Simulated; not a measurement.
## A series of single points on Ti₃Al

System: Ti₃Al (4 atoms in the cell).
Method: Kohn-Sham DFT of a periodic cell, PBEsol, all-electron LAPW, scalar-relativistic, no spin polarisation.

The 5 runs differ only in the geometry, by a strain of the cell at fixed fractional positions. Against run 3, the strain is εxy = η. The structure derives from a Materials Project entry.

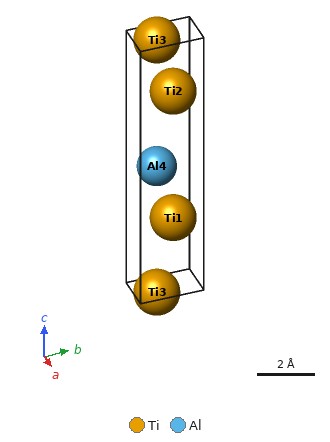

Figure 1. The structure of run 3 (spheres-only view of the cell of the calculation, seen slightly off an axis; atoms are numbered from 1 in the order of the input). An atom can appear more than once, as a periodic image.

**Input of run 3**
```yaml
crystal:
  lattice:
    - [2.9275422229, 0.0, 0.0]
    - [-1.4637711114, 2.5353259357, 0.0]
    - [0.0, 0.0, 9.226362]
  atoms:
    - { symbol: Ti, position: [0.3333333333, 0.6666666667, 0.249406] }
    - { symbol: Ti, position: [0.3333333333, 0.6666666667, 0.750594] }
    - { symbol: Ti, position: [0.6666666667, 0.3333333333, 0.0] }
    - { symbol: Al, position: [0.6666666667, 0.3333333333, 0.5] }
kpoints:
  mp_grid: { grid: [10, 10, 3] }
scf:
  occupations: { method: fermi_dirac, width: 0.05 }
hamiltonian:
  xc: pbesol
  pseudopotentials: { kind: all_electron, lapw: { basis_error: 0.002 } }
output:
  forces: true
  stress: true
  eigenvalues: true
```

Command:
```bash
dft run input.yaml --threads 2 --pin off --max-ram 8192MiB --backend cpu --events-out ev --progress --plain --runs-dir out
```

Run 2 differs from it as follows:
```diff
-    - [2.9275422229, 0.0, 0.0]
-    - [-1.4637711114, 2.5353259357, 0.0]
+    - [2.9275422229, -0.0292754222, 0.0]
+    - [-1.4891243708, 2.5499636468, 0.0]
```

**Results, with one run withheld**

| run | strain parameter η (%) | free energy per atom, from the lowest run given (meV) | pressure (GPa) |
| --- | --- | --- | --- |
| 1 | −2.0000 | 5.38 | −3.37 |
| 2 | −1.0000 | ? | ? |
| 3 | 0.0000 | 0.00 | −3.44 |
| 4 | 1.0000 | 1.36 | −3.42 |
| 5 | 2.0000 | 5.38 | −3.37 |

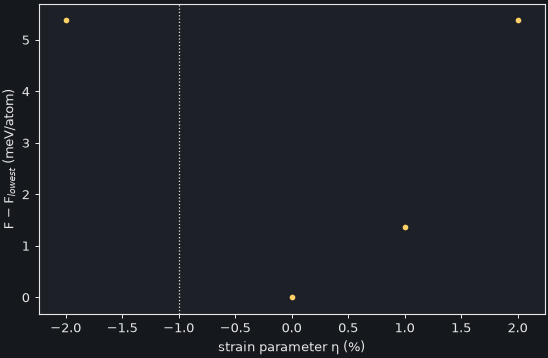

Figure 2. Free energy per atom of the runs given; the dotted line marks run 2.

Estimate the energy of run 2 from the others.

A quadratic polynomial in the coordinate, fitted to the 4 runs given, misses them by at most 0.01 meV per atom. With x = η − 0.2500, it reads F = 0.090795 + 0.67291 x + 1.3436 x² (meV per atom). At run 2 it gives 1.35 meV per atom, and the run itself gives 1.36. The fit has its minimum at η = −0.0004 %.

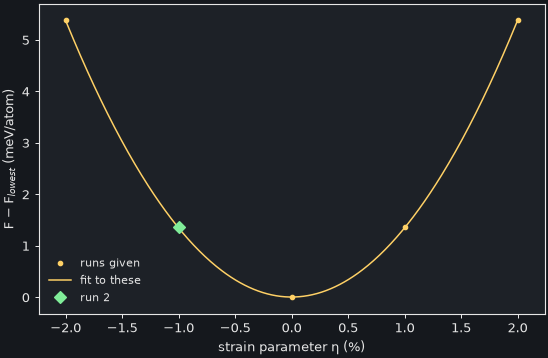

Figure 3. The fit and the withheld run.

**Output, shortened to warnings, some set-up lines, iterations and results (run 2)**
```
Basis set: ecut = 210.10339425372516 eV, 485 PW (Γ), exchange–correlation at level 2
Symmetry: 2 space group operations
k-points: 104 of 300 (time reversal used)
Initial density: superposition of atomic densities (chi_scale 0.1, normalization cell, long waves kept (reshape's long-wave potential 0.15 eV rms))
[...]
SCF iter   1: F=—  HF=-76218.595124 eV  |F-HF|=—  |Δ(HF+E_count)|=         —  Δρ=2.72e-2  dr2=2.19e0  ethr=4.66e-3  ⟨swp⟩=2.0  Hψ=20797  notcnv=0
SCF iter   2: F=—  HF=-76218.127341 eV  |F-HF|=—  |Δ(HF+E_count)|=   4.68e-1  Δρ=2.11e-2  dr2=1.81e0  ethr=4.66e-3  ⟨swp⟩=2.9  Hψ=10161  notcnv=0
SCF iter   3: F=—  HF=-76218.068634 eV  |F-HF|=—  |Δ(HF+E_count)|=   5.87e-2  Δρ=2.59e-2  dr2=4.93e0  ethr=3.86e-3  ⟨swp⟩=2.6  Hψ=9677  notcnv=0  recentre
SCF iter   4: F=—  HF=-76217.881885 eV  |F-HF|=—  |Δ(HF+E_count)|=   1.87e-1  Δρ=1.11e-2  dr2=4.91e-1  ethr=3.86e-3  ⟨swp⟩=2.0  Hψ=9568  notcnv=0
SCF iter   5: F=—  HF=-76217.805008 eV  |F-HF|=—  |Δ(HF+E_count)|=   7.69e-2  Δρ=3.53e-3  dr2=5.59e-2  ethr=1.04e-3  ⟨swp⟩=2.0  Hψ=9977  notcnv=0
SCF iter   6: F=—  HF=-76217.800532 eV  |F-HF|=—  |Δ(HF+E_count)|=         —  Δρ=1.62e-3  dr2=6.82e-3  ethr=1.19e-4  ⟨swp⟩=2.6  Hψ=9854  notcnv=0
SCF iter   7: F=—  HF=-76217.799115 eV  |F-HF|=—  |Δ(HF+E_count)|=   1.42e-3  Δρ=3.76e-4  dr2=3.55e-4  ethr=7.60e-7  ⟨swp⟩=2.0  Hψ=15715  notcnv=0
SCF iter   8: F=—  HF=-76217.799099 eV  |F-HF|=—  |Δ(HF+E_count)|=   1.55e-5  Δρ=2.80e-4  dr2=3.12e-4  ethr=7.55e-7  ⟨swp⟩=2.2  Hψ=9537  notcnv=0
SCF iter   9: F=—  HF=-76217.799075 eV  |F-HF|=—  |Δ(HF+E_count)|=   2.46e-5  Δρ=4.57e-5  dr2=4.66e-6  ethr=6.65e-7  ⟨swp⟩=2.0  Hψ=9521  notcnv=0
SCF iter  10: F=—  HF=-76217.799074 eV  |F-HF|=—  |Δ(HF+E_count)|=   5.46e-7  Δρ=2.03e-5  dr2=1.93e-6  ethr=9.92e-9  ⟨swp⟩=2.1  Hψ=9531  notcnv=0
SCF iter  11: F=—  HF=-76217.799074 eV  |F-HF|=—  |Δ(HF+E_count)|=   9.64e-8  Δρ=8.02e-6  dr2=2.41e-7  ethr=4.11e-9  ⟨swp⟩=2.0  Hψ=9521  notcnv=0
SCF iter  12: F=—  HF=-76217.799074 eV  |F-HF|=—  |Δ(HF+E_count)|=   1.40e-8  Δρ=4.59e-6  dr2=1.11e-7  ethr=5.12e-10  ⟨swp⟩=2.0  Hψ=9521  notcnv=0
SCF iter  13: F=-76217.799074 eV  HF=-76217.799074 eV  |F-HF|=3.92e-8  |Δ(HF+E_count)|=   9.60e-9  Δρ=2.48e-6  dr2=2.97e-8  ethr=2.36e-10  ⟨swp⟩=2.0  Hψ=9521  notcnv=0
SCF 1 converged in 13 iterations: F = -76217.799074 eV  dr2 = 2.97e-8
SCF converged after 13 iterations
Free energy (F): -76217.799074 eV
Harris-Foulkes:  -76217.799074 eV  (|F-HF|=3.92e-8)
Internal energy: -76217.770205 eV  (E = F + TS)
E sigma→0 (E₀):  -76217.784639 eV
Entropy (-TS):   -0.028869 eV (-7.217 meV/atom)
Fermi energy:    12.473010 eV
--- Per-component energies (eV) ---
  E_band       = -959.170810
  E_kinetic    = 76888.304190
  E_xc         = -3858.189754
  E_electrostatic = -149247.884641  (all electrons and nuclei)
  E_smearing   = -0.028869  (= −TS)
  E_closure    = 0.000000  (closes the sum)
  E_atoms      = -76191.553835  (free atoms, spherical and without spin; not in F)
  Σ components = -76217.799074   (vs F -76217.799074, Δ=0.00e0)
  Basis errors (estimates in eV, not in F): energy 2.0e-4 per atom: plane waves 1.4e-4 (7.3e-5 summed), levels above the bands 1.7e-18, relativity 9.2e-9, radial functions 5.9e-5, core shells 4.0e-8; eigenvalues (radial functions only) 1.2e-6; not estimated: angular momenta, meshes, grids; target …
--- Forces (eV/Å), atoms counted from 1 ---
  atom   1  Ti     0.05385890     0.00106785    -0.08003134
  atom   2  Ti     0.05385890     0.00106785     0.08003134
  atom   3  Ti    -0.06257169    -0.00081005     0.00000000
  atom   4  Al    -0.04514944    -0.00132558     0.00000000
  max |Σ_I F_I| component: 3.33e-6 eV/Å
--- Stress (GPa, compression-positive) ---
       -3.442408       1.299608       0.000000
        1.299608      -3.448749       0.000000
        0.000000       0.000000      -3.376854
  P = ⅓ Tr σ = -3.4227 GPa (-34.227 kbar)
```

Timing: 5 timed runs behind this (PBEsol single point; inputs of 4 atoms) took 12 to 45 s of wall time each (median 40 s), on 2 threads of Arm Neoverse V2. The hosts were shared, and the program was a development build.
